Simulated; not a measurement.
GaAs (2 atoms in the cell), run with an electronic-structure code.

```
crystal:
  lattice:
    - [0.0, 2.6542328422, 2.6542328422]
    - [2.6542328422, 0.0, 2.6542328422]
    - [2.6542328422, 2.6542328422, 0.0]
  atoms:
    - { symbol: Ga, position: [0.0, 0.0, 0.0] }
    - { symbol: As, position: [0.75, 0.75, 0.75] }
basis:
  ecutwfc: 420
kpoints:
  mp_grid: { grid: [12, 12, 12] }
hamiltonian:
  xc: pbe
scf:
  occupations: { method: methfessel_paxton, width: 5.0 }
  max_iter: 60
output:
  forces: true
  eigenvalues: true
  stress: true
```

Launched with:
```bash
dft run input.yaml --threads 1 --pin off --max-ram 3072MiB --backend cpu --events-out ev --progress --plain --runs-dir out
```

> What does the convergence history look like?

The run converged; it took 9 iterations. The residual falls at every step. The input holds a fault (a smearing of electronvolts). The SCF closed all the same, which doesn't make the results meaningful for the real system.

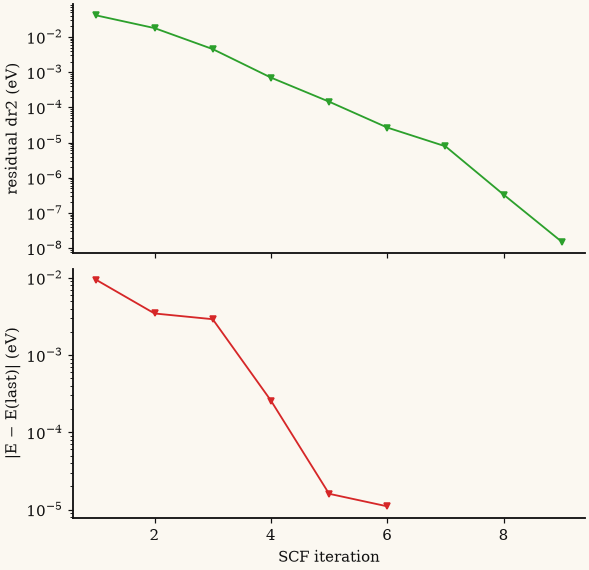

SCF iterations of a calculation: density residual dr2, distance of the Harris–Foulkes energy from its last value. Energy differences below 3 × 10⁻⁶ eV aren't drawn. The starting density is a sum of atomic densities corrected by a trained network.

Timing: the run behind this (2 atoms in its input) needed 4.3 s (wall time) on one thread of Intel Xeon 6975P-C (Granite Rapids), with a peak memory of 0.41 GiB. The host was shared, and the program was a development build.
